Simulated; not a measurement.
## Run report: Nb4As8H, geometry relaxation (part 1 of 3)

System: Nb4As8H (slab, 13 atoms in the cell).
Method: DFT PBEsol, scalar-relativistic, plane waves, PAW, no spin polarisation.

The structure derives from an entry of the Crystallography Open Database. The input holds or restrains some coordinates. It belongs to a series of runs on one base structure; here: H put at a hollow Nb-As-As site.

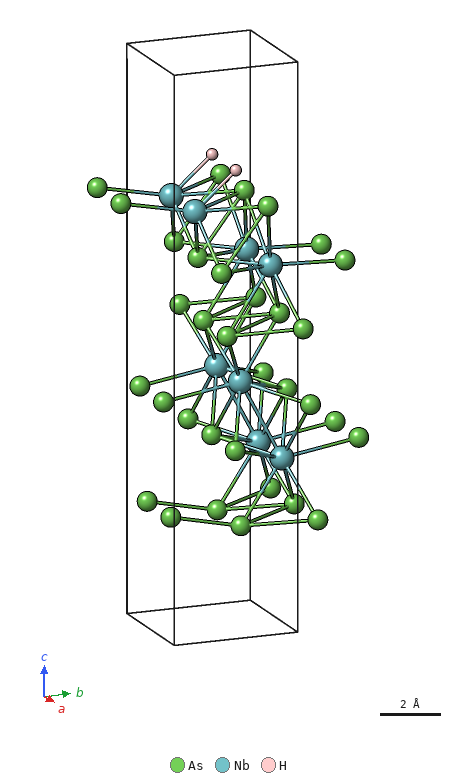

**Figure 1.** The starting structure (ball-and-stick view of the 2 × 1 repeat of the cell, with the vacuum cut short, seen slightly off an axis; bonded neighbours outside the cell are drawn too). An atom can appear more than once, as a periodic image.

**Summary**

```json
{"quantity": "outcome", "value": "converged under the restraints of the input"}
{"quantity": "electrons treated", "value": "173"}
{"quantity": "free energy", "value": "−56505.3427 eV"}
{"quantity": "work function, top face", "value": "5.85 eV"}
{"quantity": "work function, bottom face", "value": "5.45 eV"}
{"quantity": "Fermi energy", "value": "3.428 eV"}
{"quantity": "gap on the k-point mesh", "value": "none (metallic)"}
{"quantity": "final volume", "value": "481.19 Å³"}
{"quantity": "work function (upper face)", "value": "5.85 eV"}
{"quantity": "largest force (length of the vector) at the end, held atoms and coordinates included", "value": "1.475 eV/Å"}
{"quantity": "hardware", "value": "4 threads of AMD EPYC (Zen 5), 32 GiB of memory available, shared host"}
{"quantity": "wall time", "value": "2.4 min (CPU time 9.3 min)"}
{"quantity": "peak memory", "value": "2.1 GiB"}
```

**Remarks**

Warnings of the run: the exchange-correlation potential is rough where the density is thin.

**Input file**
```yaml
crystal:
  lattice:
    - [3.3614136302, 0.0, 0.0]
    - [-1.6807068151, 4.6665806838, 0.0]
    - [0.0, 0.0, 30.6760351336]
  atoms:
    - { symbol: As, position: [0.3339346666, 0.6678693332, 0.2770892641] }
    - { symbol: As, position: [0.074675299, 0.1493505979, 0.2895837578] }
    - { symbol: Nb, position: [0.4855068744, 0.9710137487, 0.3505418126] }
    - { symbol: As, position: [0.7695803228, 0.5391606456, 0.369838955] }
    - { symbol: As, position: [0.0476396083, 0.0952792166, 0.4176250932] }
    - { symbol: Nb, position: [0.3317130568, 0.6634261135, 0.4369222357] }
    - { symbol: As, position: [0.7390745614, 0.4786142639, 0.4969779647] }
    - { symbol: As, position: [0.4769015115, 0.9533595851, 0.511226258] }
    - { symbol: Nb, position: [0.8992989625, 0.7976477425, 0.5742140691] }
    - { symbol: As, position: [0.175228792, 0.3497210158, 0.5762781104] }
    - { symbol: As, position: [0.3469636315, 0.6927284653, 0.6487542775] }
    - { symbol: Nb, position: [0.6202537262, 0.2402714854, 0.6366796194] }
    - { symbol: H, position: [0.7713936631, 0.541909472, 0.6807010397] }
basis:
  ecutwfc: 420
kpoints:
  mp_grid: { grid: [9, 6, 1] }
hamiltonian:
  xc: pbesol
scf:
  occupations: { method: gaussian, width: 0.1 }
output:
  forces: true
  eigenvalues: true
  write_density: true
  write_potential: true
  elf: true
  volumetric_format: npy
relax:
  adjacent_minimum: "off"
  f_tol: 0.03
  max_steps: 70
  constraints: [{ sites: [0, 1, 2, 3, 4, 5] }]
efield:
  axis: 3
  dipole_correction: true
  ramp_width: 0.04
```

Launch command:
```bash
dft run input.yaml --threads 4 --pin off --max-ram 10240MiB --backend cpu --events-out ev --progress --plain --runs-dir out
```

**The program's output**
```
Engine: dft, x86_64-unknown-linux-gnu
Pseudopotentials: kind: paw
Pseudopotential: As, paw, valence charge 15, recommended cutoff 420 eV (normal), As.paw
Pseudopotential: Nb, paw, valence charge 13, recommended cutoff 420 eV (normal), Nb.paw
Pseudopotential: H, paw, valence charge 1, recommended cutoff 420 eV (normal), H.paw
Functional definition: PBEsol
  exchange = pbesol_x
  correlation = pbesol_c
Crystal: 13 atoms, lattice volume = 481.194 Å³
Basis set: ecut = 420 eV, 9489 PW (Γ), exchange–correlation on 48×72×432 points (8 copies of the dense FFT grid, shifted against one another)
Bands: 104, of which v1, the nominal top of the filled ones, is band 87 counted from 1 (86 counted from 0)
Symmetry: 1 space group operations
Space group: P1 (ITA 1), of the structure as read, at distance tolerance 7.8e-5 Å
k-points: 28 of 54 (time reversal used)
Non-local potential: As, projectors of the file, l = 0: 2, l = 1: 2, l = 2: 3, l = 3: 1
Non-local potential: Nb, projectors of the file, l = 0: 3, l = 1: 2, l = 2: 2, l = 3: 1
Non-local potential: H, projectors of the file, l = 0: 2, l = 1: 1
PAW form: soft (Blöchl's): semilocal exchange-correlation on the pseudo side does not see the compensation charge
PAW frozen core: As, regenerated for the run's functional, and the local potential with it (the file was generated under x = pbe(κ = 0.804, μ = 0.2195149727645171), c = pbe(β = 0.06672455060314922))
PAW frozen core: Nb, regenerated for the run's functional, and the local potential with it (the file was generated under x = pbe(κ = 0.804, μ = 0.2195149727645171), c = pbe(β = 0.06672455060314922))
PAW one-centre angular grid: As, 590 points (default); XC on 64 Gauss nodes
PAW one-centre angular grid: Nb, 590 points (default); XC on 64 Gauss nodes
PAW one-centre angular grid: H, 110 points (default); XC on 64 Gauss nodes
Initial density: superposition of atomic densities (neutral atoms: chi_scale 0, normalization atom), corrected by the library's trained network
Initial wavefunctions: pseudopotential atomic-orbital guess
Functional: x = pbesol(κ = 0.804, μ = 0.12345679012345678), c = pbesol(β = 0.046)
SCF iter   1: F=—  HF=-56505.008084 eV  |F-HF|=—  |Δ(HF+E_count)|=         —  Δρ=6.35e-3  dr2=4.18e0  ethr=1.77e-3  p=0.082 e·Å  D=3.10e-2 V/Å  ΔV_dip=-0.95 eV  dr2_dipole=2.55e0  V_vac-E_F(+/−)=4.57/5.52 eV  ⟨swp⟩=7.5  Hψ=11179  notcnv=0  defer=8
efield: sawtooth ramp at fractional position 0.9589 (placed from the atoms, in the widest stretch of the axis that holds none; the zero of the levels goes with the place), width 0.0400; the density the first Hamiltonian is built on has a dipole p = 0.082 e·Å; the dipole correction subtracts the counter field D = 3.10e-2 V/Å, which shifts the + side's vacuum level by -0.95 eV against the − side's; the planar-averaged density in the ramp window peaks in size at 4.8e-6 e/Å³
preconditioner: auto → LDOS  [metal: Δε(μ)=0.006 eV  Ē_g=7.464 eV  σ=0.100 eV  W_gap=0.04  n_scr=104 (ndim 8)  ℏωp=13.2 eV  f_vac=0.520  D(μ)=7.21/eV (n_scr^D=34)  β→1.0]
SCF iter   2: F=—  HF=-56504.943190 eV  |F-HF|=—  |Δ(HF+E_count)|=   6.49e-2  Δρ=1.92e-3  dr2=4.14e-2  ethr=1.77e-3  p=0.054 e·Å  D=2.02e-2 V/Å  ΔV_dip=-0.62 eV  dr2_dipole=1.63e-5  V_vac-E_F(+/−)=4.82/5.44 eV  ⟨swp⟩=1.5  Hψ=3378  notcnv=0  defer=112
SCF iter   3: F=—  HF=-56504.938436 eV  |F-HF|=—  |Δ(HF+E_count)|=   4.75e-3  Δρ=1.25e-3  dr2=2.90e-2  ethr=2.39e-5  p=0.055 e·Å  D=2.07e-2 V/Å  ΔV_dip=-0.63 eV  dr2_dipole=2.99e-3  V_vac-E_F(+/−)=4.83/5.46 eV  ⟨swp⟩=3.0  Hψ=5805  notcnv=0  defer=278
SCF iter   4: F=—  HF=-56504.932313 eV  |F-HF|=—  |Δ(HF+E_count)|=   6.12e-3  Δρ=2.85e-4  dr2=1.78e-3  ethr=1.68e-5  p=0.052 e·Å  D=1.96e-2 V/Å  ΔV_dip=-0.60 eV  dr2_dipole=2.11e-4  V_vac-E_F(+/−)=4.84/5.44 eV  ⟨swp⟩=2.0  Hψ=4940  notcnv=0  defer=278
SCF iter   5: F=—  HF=-56504.932594 eV  |F-HF|=—  |Δ(HF+E_count)|=   2.81e-4  Δρ=1.17e-4  dr2=2.56e-4  ethr=1.03e-6  p=0.052 e·Å  D=1.95e-2 V/Å  ΔV_dip=-0.60 eV  dr2_dipole=3.79e-5  V_vac-E_F(+/−)=4.85/5.45 eV  ⟨swp⟩=2.0  Hψ=3767  notcnv=0  defer=111
SCF iter   6: F=—  HF=-56504.932593 eV  |F-HF|=—  |Δ(HF+E_count)|=   4.75e-7  Δρ=4.06e-5  dr2=2.37e-5  ethr=1.48e-7  p=0.051 e·Å  D=1.93e-2 V/Å  ΔV_dip=-0.59 eV  dr2_dipole=3.38e-6  V_vac-E_F(+/−)=4.85/5.44 eV  ⟨swp⟩=2.0  Hψ=3392  notcnv=0  defer=111
SCF iter   7: F=-56504.932593 eV  HF=-56504.932592 eV  |F-HF|=5.55e-8  |Δ(HF+E_count)|=   6.08e-7  Δρ=1.49e-5  dr2=2.05e-6  ethr=1.30e-8  p=0.051 e·Å  D=1.92e-2 V/Å  ΔV_dip=-0.59 eV  dr2_dipole=1.11e-8  V_vac-E_F(+/−)=4.86/5.44 eV  ⟨swp⟩=22.2  Hψ=31271  notcnv=0
SCF 1 converged in 7 iterations: F = -56504.932593 eV  dr2 = 2.05e-6
  greatest PAW one-centre occupation: 0.999 electrons in one spin orbital (limit 2), on the As atom at site 9 (counted from 0), in its partial waves of l = 2
relax step   1: F+E_penalty+E_count = -56504.93259251 eV  Δ(F+E_penalty+E_count) = +0.000e0 eV  max|allowed force component| = 1.161e0 eV/Å  Δτ_max = 0.0000 Å  (7 SCF iters, dr2 threshold 2.25e-5 eV, accepted)
Initial density: handed on by an earlier stage of this run
Initial wavefunctions: those handed on with the density
iter 1 solved again at ethr=2.61e-4 eV; its pass at ethr=3.10e-3 eV (dr2=4.51e-1 eV) is discarded
SCF iter   1: F=—  HF=-56505.263790 eV  |F-HF|=—  |Δ(HF+E_count)|=         —  Δρ=8.29e-3  dr2=4.52e-1  ethr=2.61e-4  p=0.051 e·Å  D=1.92e-2 V/Å  ΔV_dip=-0.59 eV  dr2_dipole=5.32e-2  V_vac-E_F(+/−)=4.89/5.48 eV  ⟨swp⟩=1.5  Hψ=9754  notcnv=0  defer=197
efield: sawtooth ramp at fractional position 0.9589 (handed on by an earlier solve), width 0.0400; the density the first Hamiltonian is built on has a dipole p = 0.051 e·Å; the dipole correction subtracts the counter field D = 1.92e-2 V/Å, which shifts the + side's vacuum level by -0.59 eV against the − side's; the planar-averaged density in the ramp window peaks in size at 8.5e-7 e/Å³
preconditioner: auto → LDOS  [metal: Δε(μ)=0.026 eV  Ē_g=7.465 eV  σ=0.100 eV  W_gap=0.15  n_scr=104 (ndim 8)  ℏωp=13.2 eV  f_vac=0.517  D(μ)=5.82/eV (n_scr^D=24)  β→1.0]
SCF iter   2: F=—  HF=-56505.196536 eV  |F-HF|=—  |Δ(HF+E_count)|=   6.73e-2  Δρ=3.68e-3  dr2=2.23e-1  ethr=2.61e-4  p=0.017 e·Å  D=6.51e-3 V/Å  ΔV_dip=-0.20 eV  dr2_dipole=4.61e-2  V_vac-E_F(+/−)=5.24/5.44 eV  ⟨swp⟩=2.6  Hψ=4659  notcnv=0  defer=197
SCF iter   3: F=—  HF=-56505.167789 eV  |F-HF|=—  |Δ(HF+E_count)|=   2.87e-2  Δρ=1.01e-3  dr2=1.62e-2  ethr=1.29e-4  p=0.039 e·Å  D=1.47e-2 V/Å  ΔV_dip=-0.45 eV  dr2_dipole=2.77e-6  V_vac-E_F(+/−)=5.01/5.46 eV  ⟨swp⟩=2.1  Hψ=4037  notcnv=0  defer=245
SCF iter   4: F=—  HF=-56505.165545 eV  |F-HF|=—  |Δ(HF+E_count)|=   2.24e-3  Δρ=3.49e-4  dr2=1.39e-3  ethr=9.35e-6  p=0.036 e·Å  D=1.35e-2 V/Å  ΔV_dip=-0.41 eV  dr2_dipole=1.17e-4  V_vac-E_F(+/−)=5.04/5.46 eV  ⟨swp⟩=3.0  Hψ=4460  notcnv=0  defer=280
SCF iter   5: F=—  HF=-56505.165328 eV  |F-HF|=—  |Δ(HF+E_count)|=   2.17e-4  Δρ=1.04e-4  dr2=2.19e-4  ethr=8.02e-7  p=0.036 e·Å  D=1.35e-2 V/Å  ΔV_dip=-0.41 eV  dr2_dipole=5.69e-5  V_vac-E_F(+/−)=5.04/5.46 eV  ⟨swp⟩=2.7  Hψ=4110  notcnv=0  defer=280
SCF iter   6: F=-56505.165316 eV  HF=-56505.165332 eV  |F-HF|=1.65e-5  |Δ(HF+E_count)|=   3.98e-6  Δρ=3.17e-5  dr2=1.80e-5  ethr=4.87e-8  p=0.036 e·Å  D=1.35e-2 V/Å  ΔV_dip=-0.42 eV  dr2_dipole=3.82e-6  V_vac-E_F(+/−)=5.04/5.46 eV  ⟨swp⟩=20.7  Hψ=30339  notcnv=0
SCF 2 converged in 6 iterations: F = -56505.165316 eV  dr2 = 1.80e-5
[... from here on the iterations of each SCF are left out, up to the last one ...]
  Residual-converged pass: ⟨swp⟩=1.0  Hψ=3024  notcnv=0  max |occ|·‖R‖ = 7.1e-9 eV (tolerance 1.0e-8 eV)  dr2=1.80e-5  dr2_onsite=2.67e-7  max |Δocc| = 3.7e-11
relax step   2: F+E_penalty+E_count = -56505.16531553 eV  Δ(F+E_penalty+E_count) = -2.327e-1 eV  max|allowed force component| = 6.344e-1 eV/Å  Δτ_max = 0.1946 Å  (6 SCF iters, dr2 threshold 8.43e-5 eV, accepted)
efield: sawtooth ramp at fractional position 0.9589 (handed on by an earlier solve), width 0.0400; the density the first Hamiltonian is built on has a dipole p = 0.036 e·Å; the dipole correction subtracts the counter field D = 1.35e-2 V/Å, which shifts the + side's vacuum level by -0.42 eV against the − side's; the planar-averaged density in the ramp window peaks in size at 3.6e-7 e/Å³
preconditioner: auto → LDOS  [metal: Δε(μ)=0.007 eV  Ē_g=7.442 eV  σ=0.100 eV  W_gap=0.04  n_scr=104 (ndim 8)  ℏωp=13.2 eV  f_vac=0.517  D(μ)=5.78/eV (n_scr^D=24)  β→1.0]
SCF 3 converged in 6 iterations: F = -56505.278853 eV  dr2 = 1.16e-5
relax step   3: F+E_penalty+E_count = -56505.27885305 eV  Δ(F+E_penalty+E_count) = -1.135e-1 eV  max|allowed force component| = 2.888e-1 eV/Å  Δτ_max = 0.1950 Å  (6 SCF iters, dr2 threshold 2.52e-5 eV, accepted)
efield: sawtooth ramp at fractional position 0.9589 (handed on by an earlier solve), width 0.0400; the density the first Hamiltonian is built on has a dipole p = 0.008 e·Å; the dipole correction subtracts the counter field D = 2.96e-3 V/Å, which shifts the + side's vacuum level by -0.09 eV against the − side's; the planar-averaged density in the ramp window peaks in size at 9.9e-7 e/Å³
preconditioner: auto → LDOS  [metal: Δε(μ)=0.013 eV  Ē_g=7.415 eV  σ=0.100 eV  W_gap=0.08  n_scr=104 (ndim 8)  ℏωp=13.2 eV  f_vac=0.514  D(μ)=5.44/eV (n_scr^D=22)  β→1.0]
SCF 4 converged in 6 iterations: F = -56505.317148 eV  dr2 = 1.92e-6
relax step   4: F+E_penalty+E_count = -56505.31714768 eV  Δ(F+E_penalty+E_count) = -3.829e-2 eV  max|allowed force component| = 2.278e-1 eV/Å  Δτ_max = 0.1952 Å  (6 SCF iters, dr2 threshold 1.73e-5 eV, accepted)
efield: sawtooth ramp at fractional position 0.9589 (handed on by an earlier solve), width 0.0400; the density the first Hamiltonian is built on has a dipole p = -0.009 e·Å; the dipole correction subtracts the counter field D = -3.31e-3 V/Å, which shifts the + side's vacuum level by +0.10 eV against the − side's; the planar-averaged density in the ramp window peaks in size at 1.3e-6 e/Å³
preconditioner: auto → LDOS  [metal: Δε(μ)=0.023 eV  Ē_g=7.395 eV  σ=0.100 eV  W_gap=0.13  n_scr=104 (ndim 8)  ℏωp=13.2 eV  f_vac=0.513  D(μ)=5.55/eV (n_scr^D=24)  β→1.0]
SCF 5 converged in 6 iterations: F = -56505.331941 eV  dr2 = 4.92e-6
relax step   5: F+E_penalty+E_count = -56505.33194090 eV  Δ(F+E_penalty+E_count) = -1.479e-2 eV  max|allowed force component| = 9.991e-2 eV/Å  Δτ_max = 0.1537 Å  (6 SCF iters, dr2 threshold 1.08e-5 eV, accepted)
efield: sawtooth ramp at fractional position 0.9589 (handed on by an earlier solve), width 0.0400; the density the first Hamiltonian is built on has a dipole p = -0.020 e·Å; the dipole correction subtracts the counter field D = -7.62e-3 V/Å, which shifts the + side's vacuum level by +0.23 eV against the − side's; the planar-averaged density in the ramp window peaks in size at 1.3e-6 e/Å³
preconditioner: auto → LDOS  [metal: Δε(μ)=0.028 eV  Ē_g=7.394 eV  σ=0.100 eV  W_gap=0.15  n_scr=104 (ndim 8)  ℏωp=13.2 eV  f_vac=0.513  D(μ)=5.67/eV (n_scr^D=24)  β→1.0]
SCF 6 converged in 7 iterations: F = -56505.339183 eV  dr2 = 1.11e-7
relax step   6: F+E_penalty+E_count = -56505.33918329 eV  Δ(F+E_penalty+E_count) = -7.242e-3 eV  max|allowed force component| = 8.094e-2 eV/Å  Δτ_max = 0.1960 Å  (7 SCF iters, dr2 threshold 1.92e-6 eV, accepted)
efield: sawtooth ramp at fractional position 0.9589 (handed on by an earlier solve), width 0.0400; the density the first Hamiltonian is built on has a dipole p = -0.030 e·Å; the dipole correction subtracts the counter field D = -1.12e-2 V/Å, which shifts the + side's vacuum level by +0.34 eV against the − side's; the planar-averaged density in the ramp window peaks in size at 1.2e-6 e/Å³
preconditioner: auto → LDOS  [metal: Δε(μ)=0.032 eV  Ē_g=7.397 eV  σ=0.100 eV  W_gap=0.18  n_scr=104 (ndim 8)  ℏωp=13.2 eV  f_vac=0.513  D(μ)=5.77/eV (n_scr^D=24)  β→1.0]
SCF 7 converged in 7 iterations: F = -56505.341854 eV  dr2 = 1.79e-7
  Residual-converged pass: ⟨swp⟩=1.0  Hψ=3025  notcnv=0  max |occ|·‖R‖ = 7.0e-9 eV (tolerance 1.0e-8 eV)  dr2=1.79e-7  dr2_onsite=1.67e-9  max |Δocc| = 1.5e-10
```
